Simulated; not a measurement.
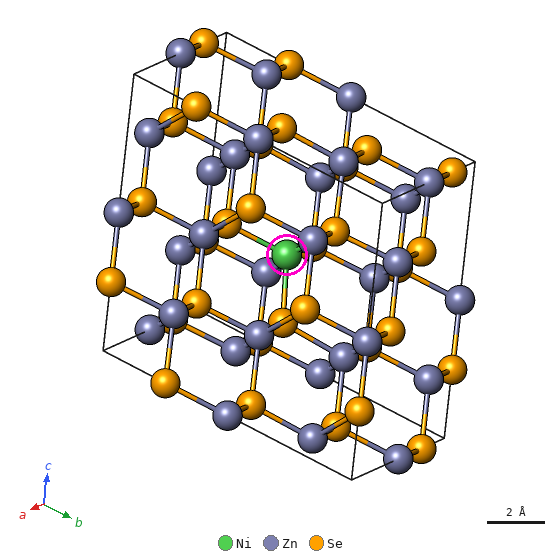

The image is a ball-and-stick drawing of a crystal, viewed slightly off an axis. Thin lines show the supercell, with boundary atoms drawn in all their periodic places. The host is ZnSe, in a cell of 32 sites, and the cell is neutral. A ring marks the defect's site.

### What defect is present?

Nickel on a zinc site (a substitutional impurity). It is bonded to four Se in a tetrahedral arrangement at about 2.4 Å.

The numbers come from DFT PBE, scalar-relativistic, plane waves, PAW, using a plane-wave cutoff of 420 eV, k-grid 2×2×2, Gaussian smearing of 0.01 eV, collinear spins.

### Does the defective cell carry a moment?

Yes, a net moment of 2.0 μB per cell in this solution.

The atoms were relaxed in the host's cell with DFT PBE, scalar-relativistic, plane waves, PAW.

Time and hardware: the PBE relaxation behind this (32 atoms in its input) took 71 s (wall time) on 4 threads of AMD EPYC 9R45 (Zen 5), with a peak memory of 4.4 GiB. The machine was shared, so the time is rough. The program was a development build.
